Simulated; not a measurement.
## A series of single points on WSe$_{2}$

System: WSe$_{2}$ (P6₃/mmc, 6 atoms in the cell).
Method: DFT, PBEsol, all-electron LAPW, scalar-relativistic, no spin polarisation.

The 6 runs differ only in the geometry, by a strain of the cell at fixed fractional positions. Against run 4, the strain is εxx = η and εyy = η. The structure derives from an entry of the Crystallography Open Database.

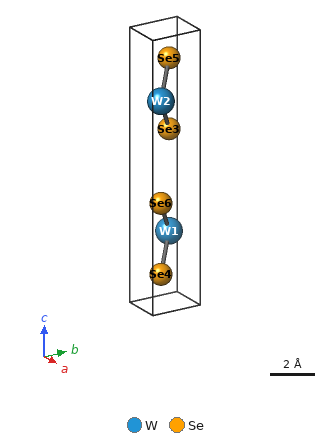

Figure 1. The structure of run 4 (ball-and-stick view of the cell of the calculation, seen slightly off an axis; atoms are numbered from 1 in the order of the input).

### Input of run 4
```yaml
crystal:
  lattice:
    - [3.322898435, 0.0, 0.0]
    - [-1.6614492174, 2.8777144589, 0.0]
    - [0.0, 0.0, 12.97]
  atoms:
    - { symbol: W, position: [0.3333333333, 0.6666666667, 0.25] }
    - { symbol: W, position: [0.6666666667, 0.3333333333, 0.75] }
    - { symbol: Se, position: [0.3333333333, 0.6666666667, 0.621] }
    - { symbol: Se, position: [0.6666666667, 0.3333333333, 0.121] }
    - { symbol: Se, position: [0.3333333333, 0.6666666667, 0.879] }
    - { symbol: Se, position: [0.6666666667, 0.3333333333, 0.379] }
kpoints:
  mp_grid: { grid: [11, 11, 3] }
  band_path:
    path:
      - [0.0, 0.0, 0.0]
      - [0.5, 0.0, 0.0]
      - [0.3333333333, 0.3333333333, 0.0]
      - [0.0, 0.0, 0.0]
      - [0.0, 0.0, 0.5]
      - [0.5, 0.0, 0.5]
      - [0.3333333333, 0.3333333333, 0.5]
      - [0.0, 0.0, 0.5]
      - [0.5, 0.0, 0.5]
    npoints: 5
scf:
  occupations: { method: fermi_dirac, width: 0.08 }
hamiltonian:
  xc: pbesol
  pseudopotentials: { kind: all_electron, lapw: { basis_error: 0.0005 } }
output:
  forces: true
  stress: true
  eigenvalues: true
```

Command:
```bash
dft run input.yaml --threads 2 --pin off --max-ram 8192MiB --backend cpu --events-out ev --progress --plain --runs-dir out
```

Run 3 differs from it as follows:
```diff
-    - [3.322898435, 0.0, 0.0]
-    - [-1.6614492174, 2.8777144589, 0.0]
+    - [3.257098466, 0.0, 0.0]
+    - [-1.628549233, 2.8207300141, 0.0]
```

### Results, with one run withheld

| run | strain parameter η (%) | free energy per atom, from the lowest run given (meV) | pressure (GPa) |
| --- | --- | --- | --- |
| 1 | −3.9604 | 16.94 | 7.89 |
| 2 | −2.9703 | 0.26 | 4.55 |
| 3 | −1.9802 | ? | ? |
| 4 | 0.0000 | 0.00 | −3.68 |
| 5 | 0.9901 | 14.50 | −5.91 |
| 6 | 1.9802 | 35.39 | −7.92 |

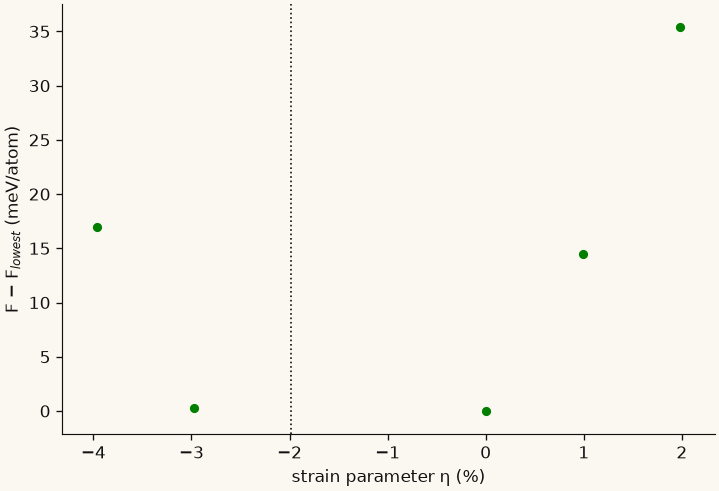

Figure 2. Free energy per atom of the runs given; the dotted line marks run 3.

Estimate the energy of run 3 from the others.

A cubic polynomial in the coordinate, fitted to the 5 runs given, misses them by at most 0.02 meV per atom. With x = η + 0.7921, it reads F = −6.684 + 5.4976 x + 3.7695 x² − 0.10063 x³ (meV per atom). At run 3 it gives −7.73 meV per atom, and the run itself gives −7.70. The fit has its minimum at η = −1.5012 %.

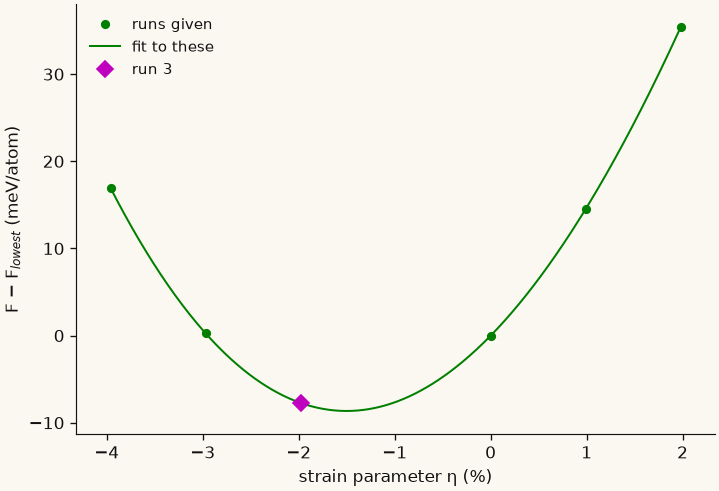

Figure 3. The fit and the withheld run.

### Output, shortened to warnings, some set-up lines, iterations and results (run 3)
```
Basis set: ecut = 343.05623084440407 eV, 1695 PW (Γ), exchange–correlation at level 2
Symmetry: 24 space group operations
k-points: 32 of 363
Initial density: superposition of atomic densities (chi_scale 0.1, normalization cell, long waves kept (reshape's long-wave potential 0.10 eV rms))
[...]
SCF iter   1: F=—  HF=-1142475.389348 eV  |F-HF|=—  |Δ(HF+E_count)|=         —  Δρ=2.74e-2  dr2=1.88e0  ethr=1.02e-3  ⟨swp⟩=2.0  Hψ=21823  notcnv=0
SCF iter   2: F=—  HF=-1142474.861473 eV  |F-HF|=—  |Δ(HF+E_count)|=   5.28e-1  Δρ=1.40e-2  dr2=2.89e-1  ethr=1.02e-3  ⟨swp⟩=2.5  Hψ=11063  notcnv=0
SCF iter   3: F=—  HF=-1142474.792834 eV  |F-HF|=—  |Δ(HF+E_count)|=   6.86e-2  Δρ=4.22e-3  dr2=2.49e-2  ethr=1.35e-5  ⟨swp⟩=2.0  Hψ=17880  notcnv=0
SCF iter   4: F=—  HF=-1142474.779155 eV  |F-HF|=—  |Δ(HF+E_count)|=         —  Δρ=1.68e-3  dr2=7.02e-3  ethr=1.35e-5  ⟨swp⟩=2.0  Hψ=10436  notcnv=0
SCF iter   5: F=—  HF=-1142474.777436 eV  |F-HF|=—  |Δ(HF+E_count)|=   1.72e-3  Δρ=1.57e-3  dr2=7.74e-3  ethr=3.82e-6  ⟨swp⟩=2.0  Hψ=10436  notcnv=0
SCF iter   6: F=—  HF=-1142474.776623 eV  |F-HF|=—  |Δ(HF+E_count)|=   8.13e-4  Δρ=4.53e-4  dr2=3.78e-4  ethr=3.82e-6  ⟨swp⟩=2.0  Hψ=10312  notcnv=0
SCF iter   7: F=—  HF=-1142474.776750 eV  |F-HF|=—  |Δ(HF+E_count)|=   1.27e-4  Δρ=1.28e-4  dr2=2.92e-5  ethr=2.05e-7  ⟨swp⟩=2.2  Hψ=10443  notcnv=0
SCF iter   8: F=—  HF=-1142474.776772 eV  |F-HF|=—  |Δ(HF+E_count)|=   2.22e-5  Δρ=3.77e-5  dr2=2.63e-6  ethr=1.59e-8  ⟨swp⟩=3.0  Hψ=10683  notcnv=0
SCF iter   9: F=—  HF=-1142474.776774 eV  |F-HF|=—  |Δ(HF+E_count)|=   1.95e-6  Δρ=1.17e-5  dr2=3.21e-7  ethr=1.43e-9  ⟨swp⟩=3.0  Hψ=10715  notcnv=0
SCF iter  10: F=-1142474.776774 eV  HF=-1142474.776774 eV  |F-HF|=3.98e-8  |Δ(HF+E_count)|=   3.66e-8  Δρ=4.07e-6  dr2=2.32e-8  ethr=1.74e-10  ⟨swp⟩=3.0  Hψ=10648  notcnv=0
SCF 1 converged in 10 iterations: F = -1142474.776774 eV  dr2 = 2.32e-8
NSCF: frozen V_eff on 41 k-points
SCF converged after 10 iterations
Free energy (F): -1142474.776774 eV
Harris-Foulkes:  -1142474.776774 eV  (|F-HF|=3.98e-8)
Internal energy: -1142474.776665 eV  (E = F + TS)
E sigma→0 (E₀):  -1142474.776720 eV
Entropy (-TS):   -0.000110 eV (-0.018 meV/atom)
Fermi energy:    15.779124 eV
--- Per-component energies (eV) ---
  E_band       = -15716.454605
  E_kinetic    = 1253958.829244
  E_xc         = -26811.831940
  E_electrostatic = -2369621.773969  (all electrons and nuclei)
  E_smearing   = -0.000110  (= −TS)
  E_closure    = 0.000000  (closes the sum)
  E_atoms      = -1142431.291971  (free atoms, spherical and without spin; not in F)
  Σ components = -1142474.776774   (vs F -1142474.776774, Δ=0.00e0)
  Basis errors (estimates in eV, not in F): energy 2.2e-4 per atom: plane waves 2.0e-4 (1.1e-4 summed), levels above the bands 3.6e-59, relativity 1.0e-8, radial functions 2.2e-5, core shells 8.9e-8; eigenvalues (radial functions only) 6.8e-7; not estimated: angular momenta, meshes, grids; target …
--- Forces (eV/Å), atoms counted from 1 ---
  atom   1  W      0.00000000    -0.00000000     0.00000000
  atom   2  W     -0.00000000     0.00000000     0.00000000
  atom   3  Se    -0.00000000    -0.00000000    -0.09271891
  atom   4  Se    -0.00000000     0.00000000    -0.09271891
  atom   5  Se     0.00000000    -0.00000000     0.09271891
  atom   6  Se    -0.00000000     0.00000000     0.09271891
  max |Σ_I F_I| component: 5.55e-17 eV/Å
--- Stress (GPa, compression-positive) ---
        1.525534       0.000000       0.000000
        0.000000       1.525534       0.000000
        0.000000       0.000000       1.542637
  P = ⅓ Tr σ = 1.5312 GPa (15.312 kbar)
```

Notes: Spin–orbit coupling is left out, which matters for W.

Timing: 6 timed runs behind this (inputs of 6 atoms) needed 69 to 82 s of wall time each (median 73 s), on 2 threads of Intel Xeon 6975P-C (Granite Rapids). The hosts were shared, and the program was a development build.
